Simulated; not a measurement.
## Energy of Ta along a strain of the cell

System: Ta (P6₃/mmc, 2 atoms in the cell).
Method: DFT r2SCAN, scalar-relativistic, plane waves, PAW, no spin polarisation.

The 8 runs differ only in the geometry, by a strain of the cell at fixed fractional positions. Against run 5, the strain is εzz = η. The structure derives from a Materials Project entry.

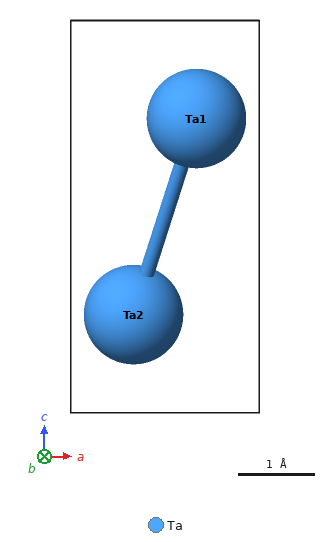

Figure 1. The structure of run 5 (ball-and-stick view of the cell of the calculation, along the b axis; atoms are numbered from 1 in the order of the input).

### Input of run 5
```yaml
crystal:
  lattice:
    - [2.9003720726, 0.0, 0.0]
    - [-1.4501860363, 2.5117958953, 0.0]
    - [0.0, 0.0, 5.21793674]
  atoms:
    - { symbol: Ta, position: [0.6666666667, 0.3333333333, 0.75] }
    - { symbol: Ta, position: [0.3333333333, 0.6666666667, 0.25] }
basis:
  ecutwfc: 500
kpoints:
  mp_grid: { grid: [18, 18, 10] }
hamiltonian:
  xc: r2scan
scf:
  occupations: { method: gaussian, width: 0.15 }
output:
  forces: true
  stress: true
  eigenvalues: true
```

Command:
```bash
dft run input.yaml --threads 1 --pin off --max-ram 2560MiB --backend cpu --events-out ev --progress --plain --runs-dir out
```

Lattice vectors (Å) and fractional positions of run 5:
```
   2.900372    0.000000    0.000000
  -1.450186    2.511796    0.000000
   0.000000    0.000000    5.217937
Ta  0.666667  0.333333  0.750000
Ta  0.333333  0.666667  0.250000
```

Run 3 differs from it as follows:
```diff
-    - [0.0, 0.0, 5.21793674]
+    - [0.0, 0.0, 5.06294852]
```

### Results, with one run withheld

```tsv
run	strain parameter η (%)	free energy per atom, from the lowest run given (meV)	pressure (GPa)
1	−4.9505	15.16	4.64
2	−3.9604	6.10	2.45
3	−2.9703	?	?
4	−1.9802	0.00	−1.54
5	0.0000	8.92	−5.03
6	0.9901	18.50	−6.59
7	1.9802	31.20	−8.04
8	2.4752	38.65	−8.73
```

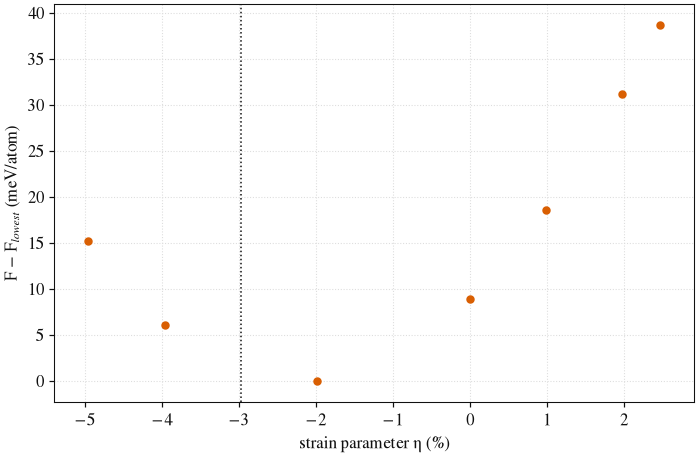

Figure 2. Free energy per atom of the runs given; the dotted line marks run 3.

Fit the runs given and predict run 3.

A cubic polynomial in the coordinate, fitted to the 7 runs given, misses them by at most 0.03 meV per atom. With x = η + 0.7779, it reads F = 3.7471 + 5.2879 x + 1.7833 x² − 0.033662 x³ (meV per atom). At run 3 it gives 1.08 meV per atom, and the run itself gives 1.08. The fit has its minimum at η = −2.2030 %.

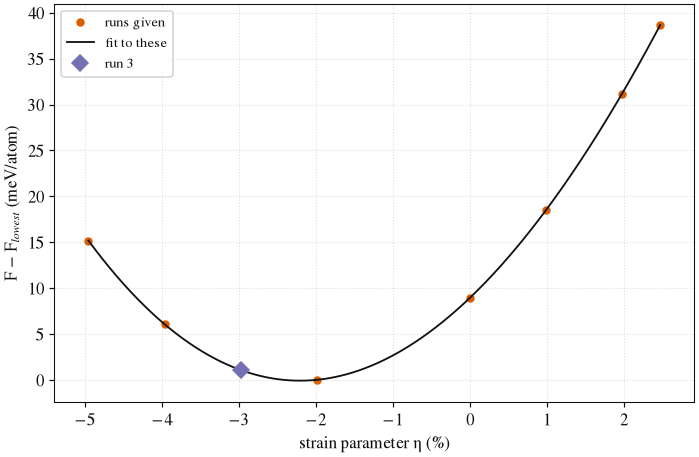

Figure 3. The fit and the withheld run.

### Output, shortened to warnings, some set-up lines, iterations and results (run 3)
```
Basis set: ecut = 500 eV, 919 PW (Γ), exchange–correlation on 96×96×160 points (64 copies of the dense FFT grid, shifted against one another)
Symmetry: 24 space group operations
k-points: 222 of 3240
Initial density: superposition of atomic densities (neutral atoms: chi_scale 0, normalization atom), corrected by the library's trained network
[...]
SCF iter   1: F=—  HF=-19888.004341 eV  |F-HF|=—  |Δ(HF+E_count)|=         —  Δρ=8.48e-3  dr2=1.17e-2  dr2_τ=3.12e-2  ethr=1.77e-3  ⟨swp⟩=5.1  Hψ=18164  notcnv=0
SCF iter   2: F=—  HF=-19888.035537 eV  |F-HF|=—  |Δ(HF+E_count)|=   3.12e-2  Δρ=5.46e-3  dr2=4.89e-3  dr2_τ=5.46e-4  ethr=4.51e-5  ⟨swp⟩=2.1  Hψ=6854  notcnv=0
SCF iter   3: F=—  HF=-19888.037124 eV  |F-HF|=—  |Δ(HF+E_count)|=   1.59e-3  Δρ=6.67e-4  dr2=9.63e-5  dr2_τ=2.79e-5  ethr=1.88e-5  ⟨swp⟩=2.0  Hψ=4909  notcnv=0
SCF iter   4: F=—  HF=-19888.037165 eV  |F-HF|=—  |Δ(HF+E_count)|=   4.12e-5  Δρ=2.68e-4  dr2=1.91e-5  dr2_τ=9.63e-7  ethr=3.70e-7  ⟨swp⟩=2.6  Hψ=6200  notcnv=0
SCF iter   5: F=—  HF=-19888.037170 eV  |F-HF|=—  |Δ(HF+E_count)|=   5.03e-6  Δρ=5.35e-5  dr2=6.27e-7  dr2_τ=6.88e-8  ethr=7.36e-8  ⟨swp⟩=2.3  Hψ=4888  notcnv=0
SCF iter   6: F=-19888.037170 eV  HF=-19888.037170 eV  |F-HF|=4.13e-8  |Δ(HF+E_count)|=   3.24e-7  Δρ=1.67e-5  dr2=5.07e-8  dr2_τ=6.82e-9  ethr=3.85e-10  ⟨swp⟩=6.0  Hψ=17566  …
SCF 1 converged in 6 iterations: F = -19888.037170 eV  dr2 = 5.07e-8
SCF converged after 6 iterations
Free energy (F): -19888.037170 eV
Harris-Foulkes:  -19888.037170 eV  (|F-HF|=4.13e-8)
Internal energy: -19888.009854 eV  (E = F + TS)
E sigma→0 (E₀):  -19888.023512 eV
Entropy (-TS):   -0.027317 eV (-13.658 meV/atom)
Fermi energy:    18.472307 eV
--- Per-component energies (eV) ---
  E_band       = -244.734436
  E_kinetic    = 733.193588
  E_local      = -1127.542278  (includes V_loc(G=0)·N_el)
  E_nonlocal   = 29.775906
  E_hartree    = 390.694631
  E_xc         = -408.349556
  E_vxc        = -443.458844  (∫ρ·V_xc dr)
  E_paw        = -16845.725163  (= ΣΔE_a)
  E_vpaw       = -240.501625  (= ΣTr[D̂ρ^β])
  E_aug_tail   = 0.000165  (compensation charges beyond the density's cutoff)
  E_vtau       = 22.410537  (kinetic-family band-sum trace: ∫τ·v_τ [+ j·A + Jᵃ·Aᵃ] dr)
  E_ewald      = -2658.544587
  E_core_change = -1.512561  (= ΣΔE_core)
  E_smearing   = -0.027317  (= −TS)
  E_closure    = -0.000000  (closes the sum)
  Σ components = -19888.037170   (vs F -19888.037170, Δ=0.00e0)
--- Forces (eV/Å), atoms counted from 1 ---
  atom   1  Ta     0.00000000     0.00000000     0.00000000
  atom   2  Ta    -0.00000000    -0.00000000     0.00000000
  max |Σ_I F_I| component: 4.63e-18 eV/Å
--- Stress (GPa, compression-positive) ---
       -0.695404       0.000000       0.000000
        0.000000      -0.695404       0.000000
        0.000000       0.000000       2.573271
  P = ⅓ Tr σ = 0.3942 GPa (3.942 kbar)
```

Notes: Spin–orbit coupling is left out, which matters for Ta.

Run times: 8 timed runs behind this (r2SCAN single point; inputs of 2 atoms) needed 25 to 27 s of wall time each (median 26 s), on one thread of Intel Xeon at 2.5 GHz (Skylake/Cascade Lake). The hosts were shared, and the program was a development build.
